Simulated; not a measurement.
## PaAs2: single-point calculation (part 2 of 2)

The same run, continued: PaAs2 (P4/nmm, 6 atoms in the cell); DFT, r2SCAN, plane waves, PAW, spin-polarised; cutoff 500 eV, 2×2×1 k-mesh, Fermi–Dirac smearing of 0.0488 eV, collinear spins. The structure derives from an entry of the Crystallography Open Database. The settings are looser than a standard set-up, so the numbers are not reference values.

Geometry of the input (Å; fractional positions):
```
4.0309  0.0000  0.0000
0.0000  4.0309  0.0000
0.0000  0.0000  8.2558
As 0.0000  0.5000  0.3300
As 0.5000  0.0000  0.6700
As 0.0000  0.0000  0.0000
As 0.5000  0.5000  0.0000
Pa 0.0000  0.5000  0.7350
Pa 0.5000  0.0000  0.2650
```

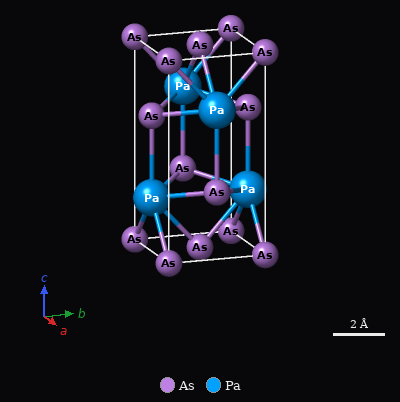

*The structure (ball-and-stick view of the cell of the calculation, seen slightly off an axis).*

```
WARN: the starting moments were not kept: the SCF closed with an absolute magnetisation of 4.5e-5 μB, where they sum to 8.5 μB in size (6 sites). That is at most 0.1 of that sum. Measured as dr2_m measures the in/out step, that magnetisation stands 1.3e-10 eV from none, at or under the dr2_threshold of 1.0e-7 eV: it is no larger than a step whose dr2_m would equal this threshold. The system may hold no moment; this SCF shows only that its start led to no more than that. To try another start: raise the starting moments (crystal.atoms[].spin, magnetization.per_species, magnetization.initial_magnetization, or on a non-collinear deck that types none of these the spinor_matrix: blocks that start its atoms; where the total moment is fixed, keep their sum and leave initial_magnetization as it is; typed ones take the place of any that the run laid by itself, positive ones on a crystal's lanthanoids without a Hubbard term where scf.initial_density.shell_occupations: [] is typed) or, if the notice of its spin-set hold's release reads "site moments contracting" or "site moments show no strong build", lengthen the hold (scf.mixing.spin_hold: { on: { confirm: 4 } }). Each may lead to a state that holds a moment. A second SCF, from the converged charge density, with the starting moments and any scf.initial_density.shell_occupations laid on it anew, would have followed, and was not run: the deck does not ask for one (magnetization.retry_lost_moments is false, the default). To let it run, set magnetization.retry_lost_moments: true and run the deck again, where that key's refused combinations let it; where memory then withholds it, that run's warning says so.
SCF converged after 19 iterations
Magnetization: -0.0000 μB (43.0000 up, 43.0000 down)
Absolute magnetization: 0.0000 μB (∫|ρ↑−ρ↓|, with the PAW one-centre terms)
Spin contamination: 0.0000 ħ² per cell (⟨S²⟩ above its minimum at these occupations)
Per-site moments (μB) at R_I (Å): [(-8.932432383178936e-7, 1.196384952527379), (4.6547654517485595e-7, 1.196384952527379), (-2.7031269429300126e-7, 1.1757286482318017), (-9.179724271640274e-7, 1.1757286482318017), (-4.345410777792943e-6, 1.196384952527379), (6.430145598498e-6, 1.196384952527379)]
Free energy (F): -46779.932738 eV
Harris-Foulkes:  -46779.932738 eV  (|F-HF|=7.28e-10)
Internal energy: -46779.932631 eV  (E = F + TS)
E sigma→0 (E₀):  -46779.932684 eV
Entropy (-TS):   -0.000107 eV (-0.018 meV/atom)
Fermi energy:    13.947237 eV
--- Per-component energies (eV) ---
  E_band       = -769.981415
  E_kinetic    = 910.212492
  E_local      = -7669.984080  (includes V_loc(G=0)·N_el)
  E_nonlocal   = -2311.059626
  E_hartree    = 4154.100170
  E_xc         = -740.637624
  E_vxc        = -730.658371  (∫ρ·V_xc dr)
  E_paw        = -32356.844862  (= ΣΔE_a)
  E_vpaw       = 685.865494  (= ΣTr[D̂ρ^β])
  E_aug_tail   = -0.000020  (compensation charges beyond the density's cutoff)
  E_vtau       = 37.442313  (kinetic-family band-sum trace: ∫τ·v_τ [+ j·A + Jᵃ·Aᵃ] dr)
  E_ewald      = -8760.283340
  E_core_change = -5.435741  (= ΣΔE_core)
  E_smearing   = -0.000107  (= −TS)
  E_closure    = 0.000000  (closes the sum)
  Σ components = -46779.932738   (vs F -46779.932738, Δ=0.00e0)
--- Forces (eV/Å), atoms counted from 1 ---
  atom   1  As     0.00000000     0.00000000     1.34691784
  atom   2  As     0.00000000     0.00000000    -1.34691647
  atom   3  As     0.00000000     0.00000000    -0.00000132
  atom   4  As     0.00000000     0.00000000    -0.00000124
  atom   5  Pa     0.00000000     0.00000000     0.37108377
  atom   6  Pa     0.00000000     0.00000000    -0.37108616
  max |Σ_I F_I| component: 3.58e-6 eV/Å
--- Stress (GPa, compression-positive) ---
        1.061456       0.000000       0.000000
        0.000000       1.061457       0.000000
        0.000000       0.000000      -8.829545
  P = ⅓ Tr σ = -2.2355 GPa (-22.355 kbar)
--- Band table (eV; the first three rows and the last of 8) ---
  k-point 0 ↑: bands = ["-29.3906", "-29.3872", "-21.8533", "-21.8251", "-21.7849", "-21.7589", "-21.7589", "-21.7558", "-21.7413", "-21.7394", "-21.7394", "-21.7068", "-21.6183", "-21.6183", "-21.5918", "-21.5918", "-21.5907", "-21.5907", "-21.5489", "-21.5485", "-21.5289", "-21.5286", "-5.8723", "-5.5345", "-5.3586", "-5.3586", "-5.3216", "-5.3216", "0.7191", "2.8082", "3.3660", "5.9849", "10.0621", "10.2041", "10.2041", "10.7837", "11.3726", "12.3548", "12.3548", "12.6242", "12.6242", "13.5356", "14.3915", "14.4982", "14.7290", "14.8823", "14.8823", "14.9319", "14.9319", "14.9726", "15.1015", "15.4078", "16.0623", "16.1977", "16.1977", "16.2677", "16.2677", "16.5439", "16.8951", "17.0705", "17.0705"]
  k-point 1 ↑: bands = ["-29.3730", "-29.3730", "-21.8052", "-21.8052", "-21.8041", "-21.8041", "-21.7491", "-21.7491", "-21.7489", "-21.7489", "-21.7237", "-21.7237", "-21.6194", "-21.6194", "-21.5912", "-21.5912", "-21.5911", "-21.5911", "-21.5506", "-21.5506", "-21.5276", "-21.5276", "-5.9851", "-5.9851", "-5.5939", "-5.5939", "-5.2478", "-5.2478", "2.9025", "2.9026", "4.1531", "4.1531", "8.9667", "8.9667", "10.9111", "10.9111", "11.5815", "11.5815", "12.4484", "12.4484", "12.8712", "12.8712", "13.1613", "13.1613", "14.6795", "14.6795", "14.8863", "14.8863", "15.0063", "15.0063", "15.2182", "15.2182", "15.4797", "15.4797", "15.6097", "15.6097", "16.0932", "16.0932", "18.2911", "18.2911", "18.7094"]
  k-point 2 ↑: bands = ["-29.3730", "-29.3730", "-21.8052", "-21.8052", "-21.8041", "-21.8041", "-21.7491", "-21.7491", "-21.7489", "-21.7489", "-21.7237", "-21.7237", "-21.6194", "-21.6194", "-21.5912", "-21.5912", "-21.5911", "-21.5911", "-21.5506", "-21.5506", "-21.5276", "-21.5276", "-5.9851", "-5.9851", "-5.5939", "-5.5939", "-5.2478", "-5.2478", "2.9025", "2.9026", "4.1531", "4.1531", "8.9667", "8.9667", "10.9111", "10.9111", "11.5815", "11.5815", "12.4484", "12.4484", "12.8712", "12.8712", "13.1613", "13.1613", "14.6795", "14.6795", "14.8863", "14.8863", "15.0063", "15.0063", "15.2182", "15.2182", "15.4797", "15.4797", "15.6097", "15.6097", "16.0932", "16.0932", "18.2911", "18.2911", "18.7094"]
  k-point 3 ↓: bands = ["-29.3598", "-29.3598", "-21.8137", "-21.8137", "-21.8030", "-21.8030", "-21.7602", "-21.7602", "-21.7374", "-21.7374", "-21.7156", "-21.7156", "-21.6185", "-21.6185", "-21.5922", "-21.5922", "-21.5911", "-21.5911", "-21.5453", "-21.5453", "-21.5262", "-21.5262", "-5.8269", "-5.8269", "-5.7413", "-5.7413", "-5.4962", "-5.4962", "3.0098", "3.0098", "3.5074", "3.5074", "8.7319", "8.7319", "11.4560", "11.4560", "11.4944", "11.4944", "12.0179", "12.0179", "12.7418", "12.7418", "14.4344", "14.4344", "14.8796", "14.8796", "14.9050", "14.9051", "14.9859", "14.9859", "14.9975", "14.9975", "15.2914", "15.2914", "15.5980", "15.5980", "18.5824", "18.5824", "18.6874", "18.6874", "18.7903"]
```

## File rho_z.tsv
```
# z_ang	rho[e/angstrom^3]	rho_spin[e/angstrom^3]
# format = dft-planar-average/11
# lattice	4.030864000	0.000000000	0.000000000
# lattice	0.000000000	4.030864000	0.000000000
# lattice	0.000000000	0.000000000	8.255754000
# sites	6
# site	33	0.000000000	2.015432000	2.724398820
# site	33	2.015432000	0.000000000	5.531355180
# site	33	0.000000000	0.000000000	0.000000000
# site	33	2.015432000	2.015432000	0.000000000
# site	91	0.000000000	2.015432000	6.067979190
# site	91	2.015432000	0.000000000	2.187774810
0.000000	2.155443e0	-1.207727e-7
0.128996	1.951244e0	-7.735864e-8
0.257992	1.467794e0	-2.403226e-8
0.386988	9.628877e-1	2.615561e-8
0.515985	6.050674e-1	4.119091e-8
0.644981	4.088019e-1	4.804327e-10
0.773977	3.141627e-1	-8.659280e-8
0.902973	2.682216e-1	-1.936254e-7
1.031969	2.475635e-1	-3.003731e-7
1.160965	2.484395e-1	-4.033108e-7
1.289962	2.722305e-1	-4.916180e-7
1.418958	3.160521e-1	-5.219313e-7
1.547954	3.714615e-1	-4.448424e-7
1.676950	4.291143e-1	-2.610604e-7
1.805946	4.851488e-1	-3.857951e-8
1.934942	5.440256e-1	1.519095e-7
2.063938	6.184549e-1	3.192216e-7
2.192935	7.302639e-1	5.341038e-7
2.321931	9.047824e-1	8.161816e-7
2.450927	1.138467e0	1.067937e-6
2.579923	1.356526e0	1.150875e-6
2.708919	1.432088e0	1.019350e-6
2.837915	1.290678e0	7.607530e-7
2.966912	9.895390e-1	5.083491e-7
3.095908	6.660446e-1	3.358126e-7
3.224904	4.218143e-1	2.358278e-7
3.353900	2.750554e-1	1.728535e-7
3.482896	1.957543e-1	1.306283e-7
3.611892	1.515535e-1	1.040212e-7
3.740889	1.242373e-1	8.516131e-8
3.869885	1.068197e-1	6.876147e-8
3.998881	9.711413e-2	5.107118e-8
4.127877	9.400001e-2	2.851468e-8
4.256873	9.711411e-2	-3.086738e-9
4.385869	1.068197e-1	-4.703921e-8
4.514865	1.242373e-1	-1.042579e-7
4.643862	1.515535e-1	-1.740739e-7
4.772858	1.957543e-1	-2.561411e-7
4.901854	2.750554e-1	-3.531155e-7
5.030850	4.218144e-1	-4.646273e-7
5.159846	6.660446e-1	-5.955027e-7
5.288842	9.895390e-1	-7.622184e-7
5.417839	1.290678e0	-9.548182e-7
5.546835	1.432088e0	-1.099816e-6
5.675831	1.356526e0	-1.089796e-6
5.804827	1.138467e0	-8.825252e-7
5.933823	9.047824e-1	-5.687616e-7
6.062819	7.302638e-1	-3.045221e-7
6.191815	6.184549e-1	-1.602359e-7
6.320812	5.440255e-1	-6.107058e-8
6.449808	4.851488e-1	1.033054e-7
6.578804	4.291143e-1	3.384272e-7
6.707800	3.714615e-1	5.436264e-7
6.836796	3.160520e-1	6.276448e-7
6.965792	2.722305e-1	5.843884e-7
7.094789	2.484395e-1	4.657161e-7
7.223785	2.475635e-1	3.165447e-7
7.352781	2.682216e-1	1.507651e-7
7.481777	3.141627e-1	-1.975017e-8
7.610773	4.088019e-1	-1.648973e-7
7.739769	6.050674e-1	-2.499304e-7
7.868766	9.628877e-1	-2.607391e-7
7.997762	1.467794e0	-2.194511e-7
8.126758	1.951244e0	-1.655737e-7
```

## Summary

| quantity | value |
| --- | --- |
| outcome | converged |
| space group (tolerance 0.01 Å) | P4/nmm (129) |
| electrons treated | 86 |
| free energy | −46779.9327 eV |
| Fermi energy | 13.947 eV |
| net moment of the cell | 0.00 μB |
| integrated absolute moment | 0.00 μB |
| pressure | −2.24 GPa |
| largest force (length of the vector) | 1.347 eV/Å |
| wall time | 83 s |
| peak memory | 0.79 GiB |

## Remarks

Settings noted for this run: kpoints.mp_grid.grid set to [2, 2, 1] (from [5, 5, 2]); magnetization set to {"spin_polarized": true} (from {"spin_polarized": false}). These settings are looser than, or depart from, a standard set-up, so the numbers are not reference values for this system. Warnings of the run: starting moments were lost or changed. Spin–orbit coupling is left out, which matters for Pa.
